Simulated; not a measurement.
Consider B₂O₃.

The calculation's input:

```
crystal:
  lattice:
    - [3.9351594594, -2.3343385727, 0.0]
    - [3.9351594594, 2.3343385727, 0.0]
    - [0.0, 0.0, 4.1688027828]
  atoms:
    - { symbol: B, position: [0.3233030463, 0.0072980609, 0.4323575956] }
    - { symbol: B, position: [0.6766969537, 0.9927019391, 0.9323575956] }
    - { symbol: B, position: [0.0072980609, 0.3233030463, 0.9323575956] }
    - { symbol: B, position: [0.9927019391, 0.6766969537, 0.4323575956] }
    - { symbol: O, position: [0.2416311088, 0.7583688912, 0.4971212074] }
    - { symbol: O, position: [0.7583688912, 0.2416311088, 0.9971212074] }
    - { symbol: O, position: [0.6598941443, 0.9186895959, 0.5827808057] }
    - { symbol: O, position: [0.3401058557, 0.0813104041, 0.0827808057] }
    - { symbol: O, position: [0.9186895959, 0.6598941443, 0.0827808057] }
    - { symbol: O, position: [0.0813104041, 0.3401058557, 0.5827808057] }
basis:
  ecutwfc: 420
kpoints:
  mp_grid: { grid: [6, 6, 6] }
hamiltonian:
  xc: pbe
scf:
  occupations: { method: fixed }
output:
  forces: true
  stress: true
  eigenvalues: true
  write_density: true
  write_potential: true
  elf: true
  volumetric_format: npy
relax:
  adjacent_minimum: "off"
  f_tol: 0.001
  max_steps: 60
  cell: { stress_tol: 0.01 }
```

Command:

```sh
dft run input.yaml --threads 4 --pin off --max-ram 10240MiB --backend cpu --events-out ev --progress --plain --runs-dir out
```

Below, planes, directions and counts refer to the conventional cell (a = 7.87 Å, b = 4.67 Å, c = 4.17 Å, α = 90.00°, β = 90.00°, γ = 90.00°).

The fields are those of the relaxed geometry.

Space group Cmc2₁; a structure from a database of computed crystals, not necessarily the ambient phase.

Level of theory: DFT PBE, scalar-relativistic, plane waves, PAW.

### What can the converged valence pseudo-density and electron localisation function tell about the bonding?

B–O (1.38 Å): ρ at the midpoint is about 2 e/Å³; the ELF peaks at about 0.90 between the atoms; a polar covalent bond.

### Does the calculation make it a metal, or give it a gap?

It is gapped, with a Kohn–Sham gap of 8.4 eV on the k-point mesh, an upper bound to the gap of this method.

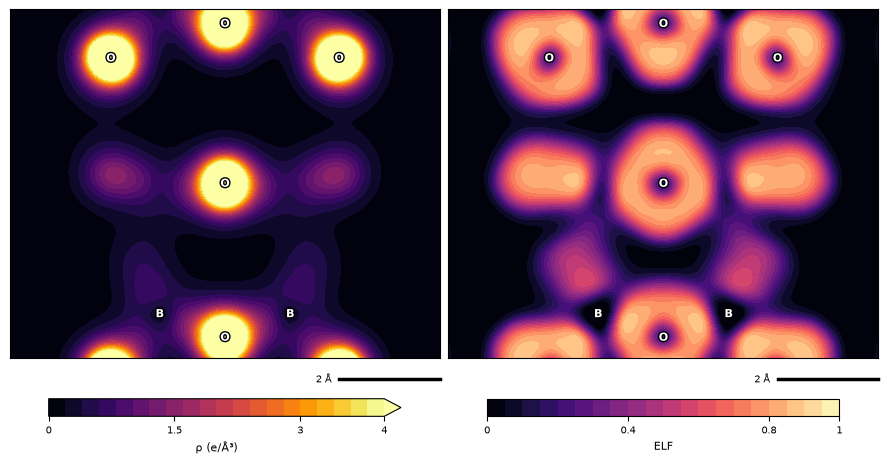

Computed valence pseudo-density and electron localisation function on the (011̄) plane of the conventional cell, in this order. Atoms just off the plane (B, 0.5 Å away and O, 0.7 Å away) can leave unmarked features too.

The density is the valence pseudo-density of a PAW calculation; it isn't the true density close to the nuclei.

A run of the PBE cell relaxation behind this (10 atoms in its input) took 25 s of wall time on 4 threads of Arm Neoverse V1, with a peak memory of 0.42 GiB. The host was shared, so the time is rough. The program was a development build.
